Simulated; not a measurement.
## Single-point calculation of ZnO (part 1 of 2)

- system: ZnO (slab, 12 atoms in the cell)
- method: DFT LDA, scalar-relativistic, plane waves, PAW, no spin polarisation

The structure derives from an entry of the Crystallography Open Database. It belongs to a series of runs on one base structure; here: functional: lda. Figures and captions count atoms from 1; the log counts them from 0 in places.

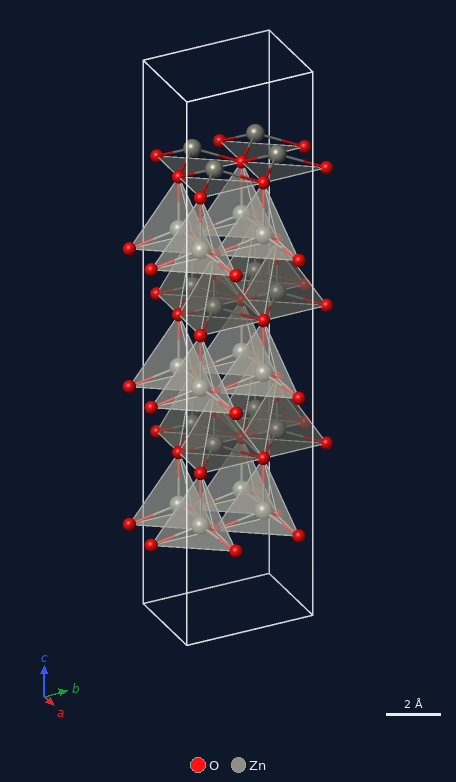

The input geometry (polyhedral view of the 2 × 2 repeat of the cell, with the vacuum cut short, seen slightly off an axis; polyhedra are completed across the faces of the cell). An atom can appear more than once, as a periodic image.

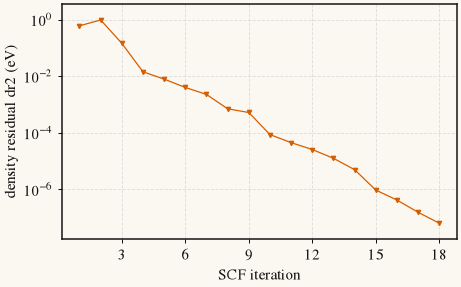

Convergence of the self-consistent field: density residual dr2 against the SCF iteration. The residual falls almost steadily, with no more than small rises.

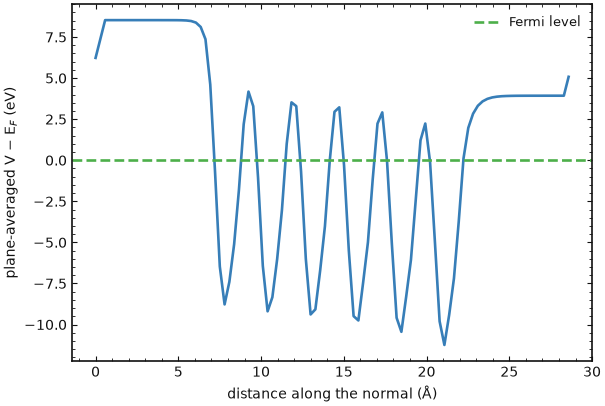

Plane average of the electrostatic potential energy of an electron across the cell, from the Fermi level. The vacuum level lies 3.93 eV above the Fermi level on the upper side and 8.53 eV on the lower.

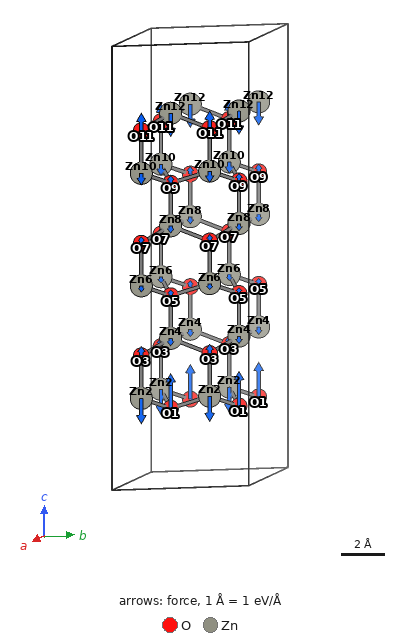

Forces on the atoms as blue arrows (ball-and-stick view of the 2 × 2 repeat of the cell, with the vacuum cut short, seen slightly off an axis; atoms are numbered from 1 in the order of the input). The largest act on O1 (1.66 eV/Å); Zn2 (1.23 eV/Å); Zn12 (1.13 eV/Å); O11 (0.85 eV/Å), among others. The geometry is not a stationary point of this energy.

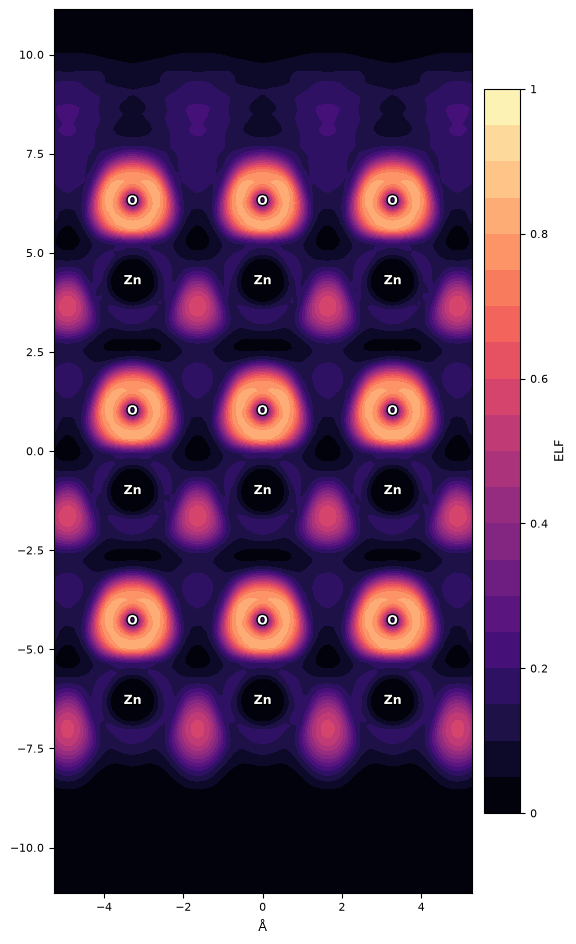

Electron localisation function on the (100) plane of the calculation cell, a cut from vacuum to vacuum. The section cuts through Zn and O sites. Zn–O (2.01 Å): the ELF is about 0.25 at the midpoint (no shared pair; the contact is polar). The plotted fields are those of the smooth pseudo-waves, so they aren't physical inside the PAW spheres.

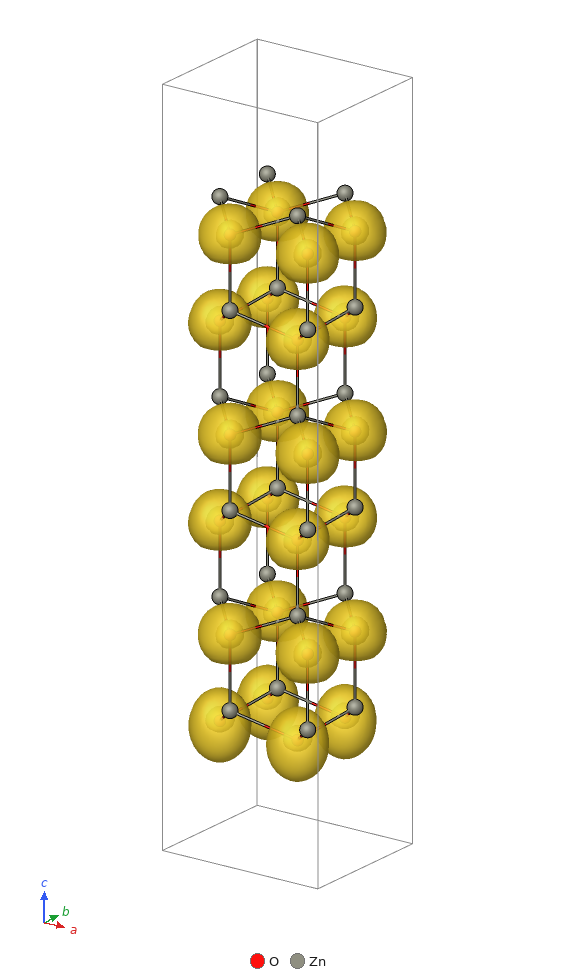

Isosurface of the ELF at 0.7 (yellow), seen slightly off an axis. Core shells and regions of very low density are left out. Sticks mark near contacts. Profiles from the grid: Zn–O (2.00 Å): the ELF is about 0.25 at the midpoint (a polar contact without a shared pair, in a metal).

The input that produced these results follows, with the program's output.

## The input
```yaml
crystal:
  lattice:
    - [3.2794753228, 0.0, 0.0]
    - [-1.6397376614, 2.8401089406, 0.0]
    - [0.0, 0.0, 28.872794083]
  atoms:
    - { symbol: O, position: [0.3333333333, 0.6666666667, 0.2597601042] }
    - { symbol: Zn, position: [0.6666666667, 0.3333333333, 0.281925189] }
    - { symbol: O, position: [0.6666666667, 0.3333333333, 0.3514230456] }
    - { symbol: Zn, position: [0.3333333333, 0.6666666667, 0.3735881303] }
    - { symbol: O, position: [0.3333333333, 0.6666666667, 0.4430859869] }
    - { symbol: Zn, position: [0.6666666667, 0.3333333333, 0.4652510717] }
    - { symbol: O, position: [0.6666666667, 0.3333333333, 0.5347489283] }
    - { symbol: Zn, position: [0.3333333333, 0.6666666667, 0.5569140131] }
    - { symbol: O, position: [0.3333333333, 0.6666666667, 0.6264118697] }
    - { symbol: Zn, position: [0.6666666667, 0.3333333333, 0.6485769544] }
    - { symbol: O, position: [0.6666666667, 0.3333333333, 0.718074811] }
    - { symbol: Zn, position: [0.3333333333, 0.6666666667, 0.7402398958] }
basis:
  ecutwfc: 420
kpoints:
  mp_grid: { grid: [9, 9, 1] }
hamiltonian:
  xc: lda
scf:
  occupations: { method: gaussian, width: 0.05 }
output:
  forces: true
  stress: true
  eigenvalues: true
  write_density: true
  write_potential: true
  elf: true
  volumetric_format: npy
efield:
  axis: 3
  dipole_correction: true
  ramp_width: 0.04
```

Command:
```bash
dft run input.yaml --threads 1 --pin off --max-ram 2560MiB --backend cpu --events-out ev --progress --plain --runs-dir out
```

## The program's output
```
Engine: dft, aarch64-unknown-linux-gnu
Pseudopotentials: kind: paw
Pseudopotential: O, paw, valence charge 6, recommended cutoff 420 eV (normal), O.paw
Pseudopotential: Zn, paw, valence charge 12, recommended cutoff 420 eV (normal), Zn.paw
Functional definition: SPW92
  exchange = slater_x
  correlation = pw_c
Crystal: 12 atoms, lattice volume = 268.923 Å³
Basis set: ecut = 420 eV, 5365 PW (Γ)
Bands: 66, of which v1, the nominal top of the filled ones, is band 54 counted from 1 (53 counted from 0)
Symmetry: 6 space group operations
Space group: P3m1 (ITA 156), of the structure as read, at distance tolerance 6.5e-5 Å
k-points: 12 of 81 (time reversal used)
Non-local potential: O, projectors of the file, l = 0: 2, l = 1: 2, l = 2: 1
Non-local potential: Zn, projectors of the file, l = 0: 2, l = 1: 2, l = 2: 3, l = 3: 1
PAW form: soft (Blöchl's): semilocal exchange-correlation on the pseudo side does not see the compensation charge
PAW frozen core: O, regenerated for the run's functional, and the local potential with it (the file was generated under x = pbe(κ = 0.804, μ = 0.2195149727645171), c = pbe(β = 0.06672455060314922))
PAW frozen core: Zn, regenerated for the run's functional, and the local potential with it (the file was generated under x = pbe(κ = 0.804, μ = 0.2195149727645171), c = pbe(β = 0.06672455060314922))
PAW one-centre angular grid: O, 110 points (default); XC on 64 Gauss nodes
PAW one-centre angular grid: Zn, 590 points (default); XC on 64 Gauss nodes
Initial density: superposition of atomic densities (neutral atoms: chi_scale 0, normalization atom), corrected by the library's trained network
Initial wavefunctions: pseudopotential atomic-orbital guess
Functional: x = slater, c = lda
```

Run time: the LDA single point behind this (12 atoms in its input) took 45 s on one thread of Arm Neoverse V2, with a peak memory of 0.47 GiB. The host was shared, and the program was a development build.
